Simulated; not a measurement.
**Ge16H2S: single-point calculation (part 1 of 2)**

System: Ge16H2S (slab, 19 atoms in the cell).
Method: DFT PBE+D3(BJ), scalar-relativistic, plane waves, PAW, no spin polarisation.

The structure derives from an entry of the Crystallography Open Database. It belongs to a series of runs on one base structure; here: the whole at its places in the relaxed adsorbed structure. Figures and captions count atoms from 1; the log counts them from 0 in places.

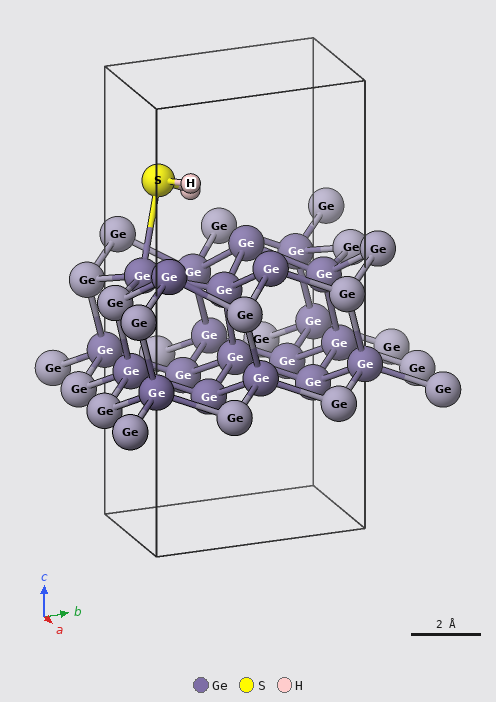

*The structure (ball-and-stick view of the cell of the calculation, with the vacuum cut short, seen slightly off an axis; neighbours outside the cell are drawn fainter).*

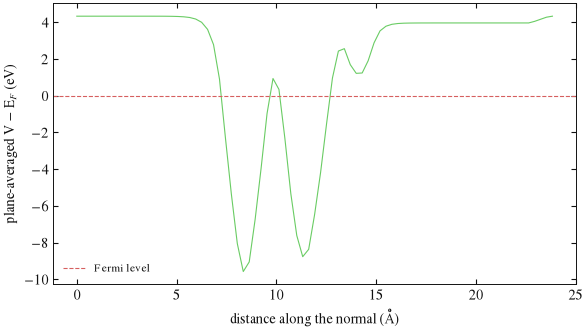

*Plane average of the electrostatic potential energy of an electron across the cell, from the Fermi level.*

The vacuum level lies 3.96 eV above the Fermi level on the upper side and 4.33 eV on the lower.

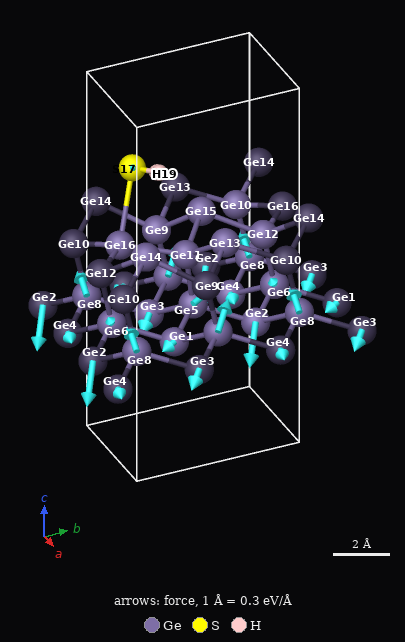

*Forces on the atoms as teal arrows (ball-and-stick view of the cell of the calculation, with the vacuum cut short, seen slightly off an axis; neighbours outside the cell are drawn fainter; atoms are numbered from 1 in the order of the input); the smallest are left out.*

The largest act on Ge2 (0.53 eV/Å); Ge5, Ge7 (0.41 eV/Å); Ge8 (0.37 eV/Å); Ge3 (0.29 eV/Å), among others. The geometry is not a stationary point of this energy.

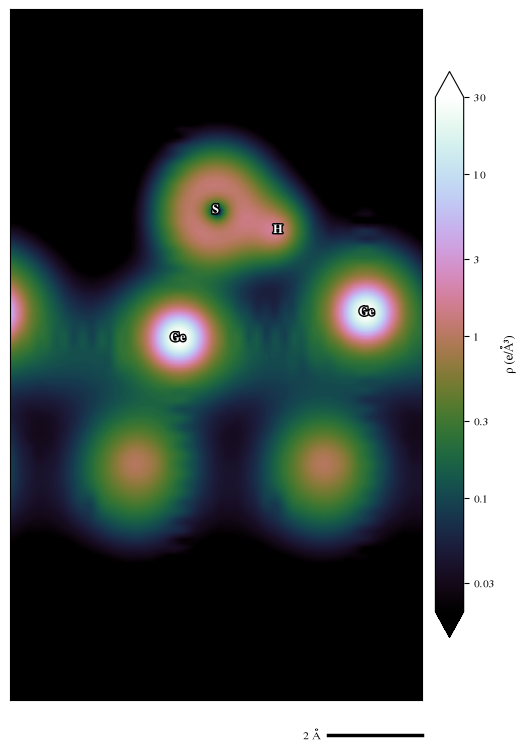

*Valence electron density on the (100) plane of the calculation cell, a cut from vacuum to vacuum.*

The section cuts through Ge, S and H sites. S–H (1.37 Å): ρ at the midpoint is about 1.4 e/Å³. Ge–S (2.84 Å): ρ at the midpoint is about 0.24 e/Å³. The density dies away to nearly zero in the vacuum. In a PAW calculation such maps are meaningful between the atoms, not at the nuclei.

The input and output of the run follow.

**Input**
```yaml
crystal:
  lattice:
    - [8.0601468051, 0.0, 0.0]
    - [-4.0300734025, 6.9802918914, 0.0]
    - [0.0, 0.0, 24.1395764426]
  atoms:
    - { symbol: Ge, position: [0.6666666667, 0.3333333333, 0.3314059805] }
    - { symbol: Ge, position: [0.6666666667, 0.8333333333, 0.3314059805] }
    - { symbol: Ge, position: [0.1666666667, 0.3333333333, 0.3314059805] }
    - { symbol: Ge, position: [0.1666666667, 0.8333333333, 0.3314059805] }
    - { symbol: Ge, position: [0.5, 0.5, 0.3654842623] }
    - { symbol: Ge, position: [0.5, 0.0, 0.3654842623] }
    - { symbol: Ge, position: [0.0, 0.5, 0.3654842623] }
    - { symbol: Ge, position: [0.0, 0.0, 0.3654842623] }
    - { symbol: Ge, position: [0.1043230794, 0.396726218, 0.4527516283] }
    - { symbol: Ge, position: [0.0695762925, -0.102813746, 0.4586082827] }
    - { symbol: Ge, position: [0.6042277851, 0.4231756968, 0.4560422395] }
    - { symbol: Ge, position: [0.5992039914, -0.0988217722, 0.4577964165] }
    - { symbol: Ge, position: [0.9351255077, 0.5636571171, 0.4944889158] }
    - { symbol: Ge, position: [0.9233815694, 0.0805123643, 0.5004888924] }
    - { symbol: Ge, position: [0.4237304487, 0.5738901537, 0.4985123554] }
    - { symbol: Ge, position: [0.4203463073, 0.0742185535, 0.4758953147] }
    - { symbol: S, position: [0.3932645367, 0.1591133631, 0.588473215] }
    - { symbol: H, position: [0.3820635975, 0.3154242074, 0.5708964184] }
    - { symbol: H, position: [0.587475524, 0.2661237092, 0.5911535234] }
basis:
  ecutwfc: 420
kpoints:
  mp_grid: { grid: [3, 3, 1] }
hamiltonian:
  xc: pbe
  dispersion: d3bj
scf:
  occupations: { method: gaussian, width: 0.1 }
output:
  forces: true
  eigenvalues: true
  write_density: true
  volumetric_format: npy
efield:
  axis: 3
  dipole_correction: true
  ramp_width: 0.04
```

Launch command:
```bash
dft run input.yaml --threads 4 --pin off --max-ram 10240MiB --backend cpu --events-out ev --progress --plain --runs-dir out
```

**Log**
```
Engine: dft, x86_64-unknown-linux-gnu
Pseudopotentials: kind: paw
Pseudopotential: Ge, paw, valence charge 14, recommended cutoff 420 eV (normal), Ge.paw
Pseudopotential: S, paw, valence charge 6, recommended cutoff 420 eV (normal), S.paw
Pseudopotential: H, paw, valence charge 1, recommended cutoff 420 eV (normal), H.paw
Functional definition: PBE
  parameter kappa = 0.804
  parameter beta = 0.06672455060314922
  exchange = pbe_x(kappa = kappa, mu = beta*pi^2/3)
  correlation = pbe_c(beta = beta)
Crystal: 19 atoms, lattice volume = 1358.145 Å³
Basis set: ecut = 420 eV, 26655 PW (Γ), exchange–correlation on 108×108×324 points (8 copies of the dense FFT grid, shifted against one another)
Bands: 140, of which v1, the nominal top of the filled ones, is band 116 counted from 1 (115 counted from 0)
Symmetry: 1 space group operations
Space group: P1 (ITA 1), of the structure as read, at distance tolerance 1.1e-4 Å
k-points: 5 of 9 (time reversal used)
Non-local potential: Ge, projectors of the file, l = 0: 2, l = 1: 2, l = 2: 3, l = 3: 1
Non-local potential: S, projectors of the file, l = 0: 2, l = 1: 2, l = 2: 2
Non-local potential: H, projectors of the file, l = 0: 2, l = 1: 1
PAW form: soft (Blöchl's): semilocal exchange-correlation on the pseudo side does not see the compensation charge
PAW one-centre angular grid: Ge, 590 points (default); XC on 64 Gauss nodes
PAW one-centre angular grid: S, 110 points (default); XC on 64 Gauss nodes
PAW one-centre angular grid: H, 110 points (default); XC on 64 Gauss nodes
Initial density: superposition of atomic densities (neutral atoms: chi_scale 0, normalization atom), corrected by the library's trained network
Initial wavefunctions: pseudopotential atomic-orbital guess
Functional: x = pbe(κ = 0.804, μ = 0.2195149727645171), c = pbe(β = 0.06672455060314922)
SCF iter   1: F=—  HF=-69651.872331 eV  |F-HF|=—  |Δ(HF+E_count)|=         —  Δρ=1.89e-3  dr2=1.33e-1  ethr=1.77e-3  p=0.052 e·Å  D=6.93e-3 V/Å  ΔV_dip=-0.17 eV  dr2_dipole=4.60e-5  V_vac-E_F(+/−)=4.15/4.31 eV  ⟨swp⟩=6.6  Hψ=2610  notcnv=0  defer=14
efield: sawtooth ramp at fractional position 0.9413 (placed from the atoms, in the widest stretch of the axis that holds none; the zero of the levels goes with the place), width 0.0400; the density the first Hamiltonian is built on has a dipole p = 0.052 e·Å; the dipole correction subtracts the counter field D = 6.93e-3 V/Å, which shifts the + side's vacuum level by -0.17 eV against the − side's; the planar-averaged density in the ramp window peaks in size at 7.0e-6 e/Å³
preconditioner: auto → LDOS  [insulator: Δε(μ)=0.231 eV  Ē_g=21.370 eV  σ=0.100 eV  W_gap=0.90  n_scr=212 (ndim 8)  ℏωp=15.3 eV  f_vac=0.665  D(μ)=1.41/eV (n_scr^D=2)  ε∞_Penn≈1.5  β→1.0]
SCF iter   2: F=—  HF=-69651.853963 eV  |F-HF|=—  |Δ(HF+E_count)|=   1.84e-2  Δρ=1.05e-3  dr2=7.03e-2  ethr=5.74e-5  p=0.116 e·Å  D=1.55e-2 V/Å  ΔV_dip=-0.37 eV  dr2_dipole=4.27e-3  V_vac-E_F(+/−)=3.95/4.32 eV  ⟨swp⟩=2.0  Hψ=1026  notcnv=0  defer=78
SCF iter   3: F=—  HF=-69651.841895 eV  |F-HF|=—  |Δ(HF+E_count)|=   1.21e-2  Δρ=3.57e-4  dr2=1.18e-2  ethr=3.03e-5  p=0.118 e·Å  D=1.58e-2 V/Å  ΔV_dip=-0.38 eV  dr2_dipole=1.39e-3  V_vac-E_F(+/−)=3.96/4.34 eV  ⟨swp⟩=2.0  Hψ=803  notcnv=0  defer=78
SCF iter   4: F=—  HF=-69651.840420 eV  |F-HF|=—  |Δ(HF+E_count)|=   1.48e-3  Δρ=1.05e-4  dr2=4.27e-4  ethr=5.08e-6  p=0.114 e·Å  D=1.52e-2 V/Å  ΔV_dip=-0.37 eV  dr2_dipole=7.74e-6  V_vac-E_F(+/−)=3.97/4.33 eV  ⟨swp⟩=2.0  Hψ=752  notcnv=0  defer=78
SCF iter   5: F=—  HF=-69651.840370 eV  |F-HF|=—  |Δ(HF+E_count)|=   4.93e-5  Δρ=2.86e-5  dr2=3.30e-5  ethr=1.84e-7  p=0.115 e·Å  D=1.53e-2 V/Å  ΔV_dip=-0.37 eV  dr2_dipole=2.45e-6  V_vac-E_F(+/−)=3.96/4.33 eV  ⟨swp⟩=2.2  Hψ=1075  notcnv=0  defer=78
SCF iter   6: F=—  HF=-69651.840485 eV  |F-HF|=—  |Δ(HF+E_count)|=   1.15e-4  Δρ=1.07e-5  dr2=3.11e-6  ethr=1.42e-8  p=0.115 e·Å  D=1.53e-2 V/Å  ΔV_dip=-0.37 eV  dr2_dipole=9.89e-8  V_vac-E_F(+/−)=3.96/4.33 eV  ⟨swp⟩=2.0  Hψ=1134  notcnv=0  defer=46
SCF iter   7: F=—  HF=-69651.840488 eV  |F-HF|=—  |Δ(HF+E_count)|=   3.15e-6  Δρ=4.11e-6  dr2=4.29e-7  ethr=1.34e-9  p=0.115 e·Å  D=1.53e-2 V/Å  ΔV_dip=-0.37 eV  dr2_dipole=5.45e-9  V_vac-E_F(+/−)=3.96/4.33 eV  ⟨swp⟩=2.8  Hψ=1271  notcnv=0  defer=46
SCF iter   8: F=-69651.840489 eV  HF=-69651.840489 eV  |F-HF|=1.56e-7  |Δ(HF+E_count)|=   7.11e-7  Δρ=1.50e-6  dr2=4.12e-8  ethr=4.31e-11  p=0.115 e·Å  D=1.53e-2 V/Å  ΔV_dip=-0.37 eV  dr2_dipole=3.03e-14  V_vac-E_F(+/−)=3.96/4.33 eV  ⟨swp⟩=16.0  Hψ=3220  notcnv=0
SCF 1 converged in 8 iterations: F = -69651.840489 eV  dr2 = 4.12e-8
  greatest PAW one-centre occupation: 0.998 electrons in one spin orbital (limit 2), on the Ge atom at site 15 (counted from 0), in its partial waves of l = 2
SCF converged after 8 iterations
Free energy (F): -69651.840489 eV
Harris-Foulkes:  -69651.840489 eV  (|F-HF|=1.56e-7)
Internal energy: -69651.832702 eV  (E = F + TS)
E sigma→0 (E₀):  -69651.836595 eV
Entropy (-TS):   -0.007787 eV (-0.410 meV/atom)
Fermi energy:    -0.566188 eV
Dipole field:    D = 0.015273 V/Å  (p = 0.114632 e·Å, saw-weighted, corrected)
Work function:   Φ+ = 3.9639 eV   Φ− = 4.3325 eV
Levels:          The Fermi level and band energies are counted from a zero that moves with the ramp; work functions are not
--- Per-component energies (eV) ---
  E_band       = -4455.780118
  E_kinetic    = 1900.367152
  E_local      = -233545.915269  (includes V_loc(G=0)·N_el)
  E_nonlocal   = 6704.795960
  E_hartree    = 113290.319684
  E_xc         = -1316.736266
  E_vxc        = -1132.840920  (∫ρ·V_xc dr)
  E_paw        = -32893.811224  (= ΣΔE_a)
  E_vpaw       = -4966.584326  (= ΣTr[D̂ρ^β])
  E_aug_tail   = 0.002803  (compensation charges beyond the density's cutoff)
  E_efield     = 0.000875  (sawtooth field / dipole correction)
  E_vefield    = 3.752719  (∫n·V_field dr)
  E_ewald      = 76212.980225
  E_disp       = -3.836642  (pairwise vdW)
  E_smearing   = -0.007787  (= −TS)
  E_closure    = 0.000000  (closes the sum)
  Σ components = -69651.840489   (vs F -69651.840489, Δ=0.00e0)
```

Run time: the PBE+D3(BJ) single point behind this (19 atoms in its input) took 16 s of wall time on 4 threads of Intel Xeon 6975P-C (Granite Rapids), with a peak memory of 3.4 GiB. The host was shared with other jobs. The program was a development build.
